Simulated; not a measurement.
## Geometry relaxation, with input and output: Co3W (part 1 of 3)

System: Co3W (P6₃/mmc, 8 atoms in the cell).
Method: DFT r2SCAN, scalar-relativistic, plane waves, PAW, spin-polarised.

The structure derives from an entry of the Crystallography Open Database. It belongs to a series of runs on one base structure; here: structure reported for this formula (P6_3/mmc, No. 194). Figures and captions count atoms from 1; the log counts them from 0 in places.

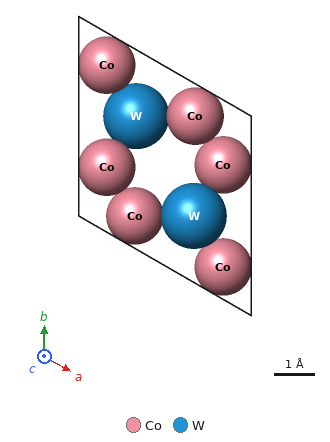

**Figure 1.** The starting structure (spheres-only view of the cell of the calculation, along the c axis).

## Results in brief

- outcome: converged
- space group (tolerance 0.01 Å): P6₃/mmc (194)
- electrons treated: 130
- free energy: −51583.1053 eV
- Fermi energy: 21.288 eV
- gap on the k-point mesh: none (metallic)
- net moment of the cell: 3.47 μB
- integrated absolute moment: 5.79 μB
- pressure: 0.01 GPa
- final volume: 90.84 Å³
- largest force (length of the vector) at the end: 0.001 eV/Å
- final cell: a = 5.052 Å, b = 5.052 Å, c = 4.110 Å, α = 90.00°, β = 90.00°, γ = 120.00°
- hardware: 4 threads of AMD EPYC (Zen 3), 192 GiB of memory available, shared host
- wall time: 11 min (CPU time 41 min)
- peak memory: 1.9 GiB

## Notes

The electronic state found may not be the lowest one. Spin–orbit coupling is left out, which matters for W.

## The input
```yaml
crystal:
  lattice:
    - [5.0545761782, 0.0, 0.0]
    - [-2.5272880891, 4.3773913757, 0.0]
    - [0.0, 0.0, 4.1070470967]
  atoms:
    - { symbol: Co, position: [0.8372678366, 0.6745356732, 0.25], spin: 0.83 }
    - { symbol: Co, position: [0.1627321634, 0.8372678366, 0.75], spin: 0.83 }
    - { symbol: Co, position: [0.3254643268, 0.1627321634, 0.25], spin: 0.83 }
    - { symbol: Co, position: [0.1627321634, 0.3254643268, 0.75], spin: 0.83 }
    - { symbol: Co, position: [0.8372678366, 0.1627321634, 0.25], spin: 0.83 }
    - { symbol: Co, position: [0.6745356732, 0.8372678366, 0.75], spin: 0.83 }
    - { symbol: W, position: [0.3333333333, 0.6666666667, 0.25], spin: -0.26 }
    - { symbol: W, position: [0.6666666667, 0.3333333333, 0.75], spin: -0.26 }
basis:
  ecutwfc: 500
kpoints:
  mp_grid: { grid: [12, 12, 10] }
hamiltonian:
  xc: r2scan
scf:
  occupations: { method: gaussian, width: 0.1 }
output:
  forces: true
  stress: true
  eigenvalues: true
  populations: true
magnetization:
  spin_polarized: true
relax:
  adjacent_minimum: "off"
  f_tol: 0.01
  max_steps: 80
  cell: { stress_tol: 0.05 }
```

Run as:
```bash
dft run input.yaml --threads 4 --pin off --max-ram 10240MiB --backend cpu --events-out ev --progress --plain --runs-dir out
```

## The program's output
```
Engine: dft, x86_64-unknown-linux-gnu
Pseudopotentials: kind: paw
Pseudopotential: Co, paw, valence charge 17, recommended cutoff 500 eV (meta_gga), Co.paw
Pseudopotential: W, paw, valence charge 14, recommended cutoff 500 eV (meta_gga), W.paw
Functional definition: r2SCAN
  parameter k0 = 0.174
  parameter k1 = 0.065
  parameter a1 = 4.9479
  exchange = r2scan_x(k0 = k0, k1 = k1, a1 = a1)
  correlation = r2scan_c
Crystal: 8 atoms, lattice volume = 90.872 Å³
Basis set: ecut = 500 eV, 2301 PW (Γ), exchange–correlation on 160×160×120 points (64 copies of the dense FFT grid, shifted against one another)
Bands: 82, of which v1, the nominal top of the filled ones, is band 65 counted from 1 (64 counted from 0)
Symmetry: 24 space group operations
Space group: P63/mmc (ITA 194), of the structure as read, at distance tolerance 4.5e-5 Å
Magnetic group: BNS 194.263 (UNI 1493), of the structure as read, at distance tolerance 4.5e-5 Å
k-points: 114 of 1440
Non-local potential: Co, projectors of the file, l = 0: 3, l = 1: 2, l = 2: 3, l = 3: 1
Non-local potential: W, projectors of the file, l = 0: 3, l = 1: 2, l = 2: 2, l = 3: 1
PAW form: soft (Blöchl's): semilocal exchange-correlation on the pseudo side does not see the compensation charge
PAW frozen core: Co, regenerated for the run's functional (the file was generated under x = pbe(κ = 0.804, μ = 0.2195149727645171), c = pbe(β = 0.06672455060314922))
PAW frozen core: W, regenerated for the run's functional (the file was generated under x = pbe(κ = 0.804, μ = 0.2195149727645171), c = pbe(β = 0.06672455060314922))
PAW one-centre angular grid: Co, 590 points (default); XC on 160 Gauss nodes
PAW one-centre angular grid: W, 590 points (default); XC on 160 Gauss nodes
Initial density: superposition of atomic densities (chi_scale 0.1, normalization cell)
Starting moments: Σ|m| = 5.5 μB on 8 of 8 sites
Initial wavefunctions: pseudopotential atomic-orbital guess
Functional: x = r2scan, c = r2scan; τ floored in thin density (d = 2e-4 eV/Å³)
SCF iter   1: F=—  HF=-51578.721337 eV  |F-HF|=—  |Δ(HF+E_count)|=         —  Δρ=6.45e-2 (↑5.15e-2 ↓6.45e-2)  dr2=7.00e0  dr2_τ=6.42e-2  dr2_m=8.91e-2  M=3.636 μB ∫|m|=5.296 μB  β_m=1.00  ethr=3.10e-3  ⟨swp⟩=5.6  Hψ=56855  notcnv=0  defer=157
Mixer restart at iter 1: flushing history
preconditioner: auto → Kerker (q_TF=auto, 2.896 Å⁻¹)  [metal: Δε(μ)=0.002 eV  Ē_g=6.571 eV  σ=0.100 eV  W_gap=0.01  n_scr=32 (ndim 8)  ℏωp=31.6 eV  f_vac=0.000  D(μ)=8.55/eV (n_scr^D=118)]
spin=Collinear: Kerker preconditioning applied to the charge; magnetization (m = ρ↑ − ρ↓) channel mixes plain (no charge-response kernel on spin).
SCF iter   2: F=—  HF=-51577.019822 eV  |F-HF|=—  |Δ(HF+E_count)|=    1.70e0  Δρ=2.38e-2 (↑2.03e-2 ↓2.38e-2)  dr2=1.85e0  dr2_τ=4.97e-2  dr2_m=1.47e-2  M=3.397 μB ∫|m|=5.520 μB  β_m=1.00  ethr=3.10e-3  ⟨swp⟩=2.2  Hψ=29765  notcnv=0  defer=1857  κ⁻¹=1.0e0(r=1)
SCF iter   3: F=—  HF=-51579.276681 eV  |F-HF|=—  |Δ(HF+E_count)|=    2.26e0  Δρ=2.00e-2 (↑1.91e-2 ↓2.00e-2)  dr2=1.80e0  dr2_τ=5.45e-3  dr2_m=2.04e-3  M=3.311 μB ∫|m|=5.597 μB  β_m=1.00  ethr=1.42e-3  ⟨swp⟩=2.0  Hψ=21457  notcnv=0  defer=1901  κ⁻¹=1.6e-2(r=2)
SCF iter   4: F=—  HF=-51582.011237 eV  |F-HF|=—  |Δ(HF+E_count)|=    2.73e0  Δρ=1.44e-2 (↑1.44e-2 ↓1.42e-2)  dr2=1.24e0  dr2_τ=2.54e-3  dr2_m=5.74e-4  M=3.271 μB ∫|m|=5.620 μB  β_m=1.00  ethr=1.39e-3  ⟨swp⟩=2.5  Hψ=26144  notcnv=0  defer=1901  κ⁻¹=9.5e-3(r=3)
SCF iter   5: F=—  HF=-51582.808821 eV  |F-HF|=—  |Δ(HF+E_count)|=   7.98e-1  Δρ=7.75e-3 (↑7.68e-3 ↓7.75e-3)  dr2=1.93e-1  dr2_τ=5.36e-3  dr2_m=1.46e-4  M=3.227 μB ∫|m|=5.595 μB  β_m=1.00  ethr=9.53e-4  ⟨swp⟩=3.1  Hψ=34248  notcnv=0  defer=1975  κ⁻¹=1.2e-3(r=4)
SCF iter   6: F=—  HF=-51583.051017 eV  |F-HF|=—  |Δ(HF+E_count)|=         —  Δρ=5.51e-3 (↑3.27e-3 ↓5.51e-3)  dr2=3.12e-2  dr2_τ=4.63e-4  dr2_m=1.84e-3  M=3.305 μB ∫|m|=5.585 μB  β_m=1.00  ethr=1.48e-4  ⟨swp⟩=3.8  Hψ=36299  notcnv=0  defer=1975
Mixer restart at iter 6: flushing history
SCF iter   7: F=—  HF=-51583.078390 eV  |F-HF|=—  |Δ(HF+E_count)|=   2.74e-2  Δρ=5.02e-3 (↑3.69e-3 ↓5.02e-3)  dr2=3.98e-2  dr2_τ=6.87e-4  dr2_m=5.14e-4  M=3.343 μB ∫|m|=5.611 μB  β_m=1.00  ethr=2.40e-5  ⟨swp⟩=1.0  Hψ=18696  notcnv=0  defer=1975  κ⁻¹=1.0e0(r=1)
SCF iter   8: F=—  HF=-51583.062099 eV  |F-HF|=—  |Δ(HF+E_count)|=   1.63e-2  Δρ=5.88e-3 (↑4.19e-3 ↓5.88e-3)  dr2=4.77e-2  dr2_τ=8.53e-4  dr2_m=8.41e-4  M=3.324 μB ∫|m|=5.597 μB  β_m=1.00  ethr=2.40e-5  ⟨swp⟩=1.0  Hψ=18696  notcnv=0  defer=1975  κ⁻¹=2.4e-1(r=2)
SCF iter   9: F=—  HF=-51583.102829 eV  |F-HF|=—  |Δ(HF+E_count)|=   4.07e-2  Δρ=1.90e-3 (↑7.23e-4 ↓1.90e-3)  dr2=4.59e-3  dr2_τ=2.97e-5  dr2_m=6.65e-4  M=3.396 μB ∫|m|=5.672 μB  β_m=1.00  ethr=2.40e-5  ⟨swp⟩=2.0  Hψ=35417  notcnv=0  defer=1975  κ⁻¹=3.6e-4(r=3)
SCF iter  10: F=—  HF=-51583.104711 eV  |F-HF|=—  |Δ(HF+E_count)|=   1.88e-3  Δρ=4.44e-4 (↑3.22e-4 ↓4.44e-4)  dr2=7.03e-4  dr2_τ=3.53e-6  dr2_m=8.54e-6  M=3.432 μB ∫|m|=5.728 μB  β_m=1.00  ethr=3.53e-6  ⟨swp⟩=2.0  Hψ=26353  notcnv=0  defer=1965  κ⁻¹=3.0e-4(r=4)
SCF iter  11: F=—  HF=-51583.104867 eV  |F-HF|=—  |Δ(HF+E_count)|=   1.56e-4  Δρ=1.58e-4 (↑1.58e-4 ↓1.40e-4)  dr2=5.38e-5  dr2_τ=3.30e-7  dr2_m=1.10e-6  M=3.439 μB ∫|m|=5.746 μB  β_m=1.00  ethr=5.41e-7  ⟨swp⟩=2.0  Hψ=26286  notcnv=0  defer=1965  κ⁻¹=1.8e-4(r=5)
SCF iter  12: F=—  HF=-51583.105024 eV  |F-HF|=—  |Δ(HF+E_count)|=   1.56e-4  Δρ=1.57e-4 (↑1.57e-4 ↓9.32e-5)  dr2=4.46e-5  dr2_τ=1.91e-7  dr2_m=2.13e-6  M=3.443 μB ∫|m|=5.751 μB  β_m=1.00  ethr=4.14e-8  ⟨swp⟩=2.1  Hψ=25818  notcnv=0  defer=1965  κ⁻¹=6.4e-5(r=6)
SCF iter  13: F=—  HF=-51583.105101 eV  |F-HF|=—  |Δ(HF+E_count)|=   7.72e-5  Δρ=4.89e-5 (↑4.89e-5 ↓3.99e-5)  dr2=3.77e-6  dr2_τ=8.11e-8  dr2_m=4.35e-7  M=3.451 μB ∫|m|=5.758 μB  β_m=1.00  ethr=3.43e-8  ⟨swp⟩=2.0  Hψ=32668  notcnv=0  defer=1965  κ⁻¹=1.1e-5(r=7)
SCF iter  14: F=—  HF=-51583.105101 eV  |F-HF|=—  |Δ(HF+E_count)|=   5.57e-7  Δρ=3.63e-5 (↑1.95e-5 ↓3.63e-5)  dr2=7.67e-7  dr2_τ=4.67e-8  dr2_m=3.30e-7  M=3.452 μB ∫|m|=5.760 μB  β_m=1.00  ethr=2.90e-9  ⟨swp⟩=2.0  Hψ=29941  notcnv=0  defer=1965  κ⁻¹=7.0e-6(r=8)
SCF iter  15: F=—  HF=-51583.105107 eV  |F-HF|=—  |Δ(HF+E_count)|=   6.09e-6  Δρ=1.83e-5 (↑1.83e-5 ↓9.85e-6)  dr2=1.61e-7  dr2_τ=6.49e-9  dr2_m=1.08e-7  M=3.452 μB ∫|m|=5.764 μB  β_m=1.00  ethr=5.90e-10  ⟨swp⟩=2.4  Hψ=33108  notcnv=0  defer=1965  κ⁻¹=1.2e-6(r=8)
SCF iter  16: F=—  HF=-51583.105109 eV  |F-HF|=—  |Δ(HF+E_count)|=   1.73e-6  Δρ=7.31e-6 (↑7.31e-6 ↓4.33e-6)  dr2=7.98e-8  dr2_τ=1.31e-9  dr2_m=5.98e-9  M=3.452 μB ∫|m|=5.765 μB  β_m=1.00  ethr=1.24e-10  ⟨swp⟩=2.4  Hψ=34130  notcnv=0  defer=1965  κ⁻¹=2.7e-7(r=8)
SCF iter  17: F=—  HF=-51583.105109 eV  |F-HF|=—  |Δ(HF+E_count)|=   1.11e-7  Δρ=4.29e-6 (↑4.29e-6 ↓3.35e-6)  dr2=2.38e-8  dr2_τ=6.58e-10  dr2_m=2.44e-9  M=3.452 μB ∫|m|=5.765 μB  β_m=1.00  ethr=6.14e-11  ⟨swp⟩=2.0  Hψ=24916  notcnv=0  defer=1965  κ⁻¹=3.7e-7(r=8)
SCF iter  18: F=—  HF=-51583.105110 eV  |F-HF|=—  |Δ(HF+E_count)|=   3.91e-7  Δρ=4.27e-6 (↑3.00e-6 ↓4.27e-6)  dr2=3.17e-8  dr2_τ=2.33e-10  dr2_m=7.53e-10  M=3.452 μB ∫|m|=5.764 μB  β_m=1.00  ethr=1.83e-11  ⟨swp⟩=2.6  Hψ=33895  notcnv=0  defer=1965  κ⁻¹=3.3e-7(r=8)
SCF iter  19: F=—  HF=-51583.105110 eV  |F-HF|=—  |Δ(HF+E_count)|=   1.71e-8  Δρ=1.71e-6 (↑1.46e-6 ↓1.71e-6)  dr2=3.30e-9  dr2_τ=1.43e-10  dr2_m=8.61e-10  M=3.452 μB ∫|m|=5.765 μB  β_m=1.00  ethr=1.83e-11  ⟨swp⟩=2.0  Hψ=26138  notcnv=0  defer=1965  κ⁻¹=4.8e-6(r=8)
SCF iter  20: F=-51583.105110 eV  HF=-51583.105110 eV  |F-HF|=6.35e-9  |Δ(HF+E_count)|=   3.00e-8  Δρ=3.05e-6 (↑3.05e-6 ↓2.55e-6)  dr2=2.44e-9  dr2_τ=3.12e-10  dr2_m=5.88e-9  M=3.452 μB ∫|m|=5.765 μB  ethr=2.54e-12  ⟨swp⟩=8.0  Hψ=73072  notcnv=0
SCF 1 converged in 20 iterations: F = -51583.105110 eV  dr2 = 2.44e-9
  greatest PAW one-centre occupation: 1.002 electrons in one spin orbital (limit 2), on the Co atom at site 5 (counted from 0), in its partial waves of l = 1
relax step   1: F+E_penalty+E_count = -51583.10510962 eV  Δ(F+E_penalty+E_count) = +0.000e0 eV  max|allowed force component| = 1.959e-2 eV/Å  Δτ_max = 0.0000 Å  P = -0.130 GPa  Ω = 90.872 Å³  (20 SCF iters, dr2 threshold 1.00e-7 eV, accepted)
Crystal: 8 atoms, lattice volume = 90.828 Å³
Initial density: handed on by an earlier stage of this run
Starting moments: Σ|m| = 5.5 μB on 8 of 8 sites; this step starts from the density that it was given
Initial wavefunctions: those handed on with the density
iter 1 solved again at ethr=3.81e-8 eV; its pass at ethr=3.10e-3 eV (dr2=4.96e-5 eV) is discarded
```
